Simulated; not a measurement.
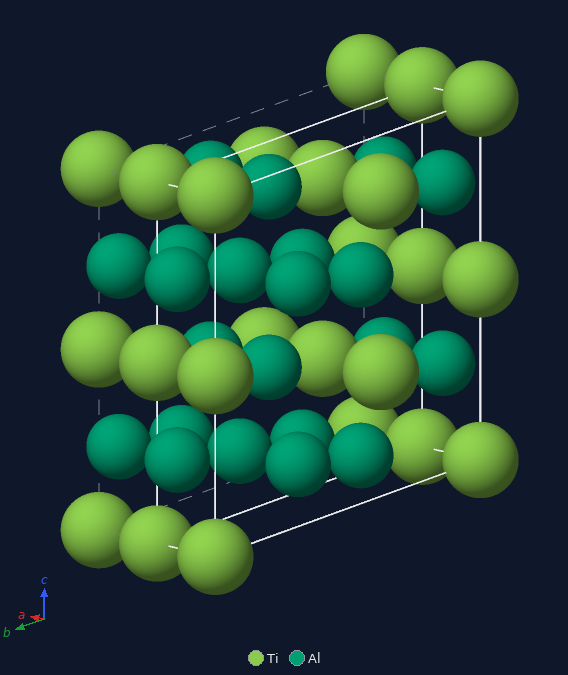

The structure above is drawn in spheres-only style and viewed from a general direction. One unit cell is drawn solid; the view covers 2×1×1 cells.

Give a description of the structure.

The solid is TiAl₂. Within 0.01 Å the space group is Cmmm (No. 65), base-centred orthorhombic. Counting shared atoms by their share gives 4 Ti, 8 Al, or 12 atoms.

Provenance: a structure as deposited in the Crystallography Open Database. What is shown is the relaxed result from DFT PBE, scalar-relativistic, plane waves, PAW.

Cost: the PBE cell relaxation behind this (12 atoms in its input) took 4.3 min on one thread of Arm Neoverse V1, with a peak memory of 0.63 GiB. The host was shared, and the program was a development build.
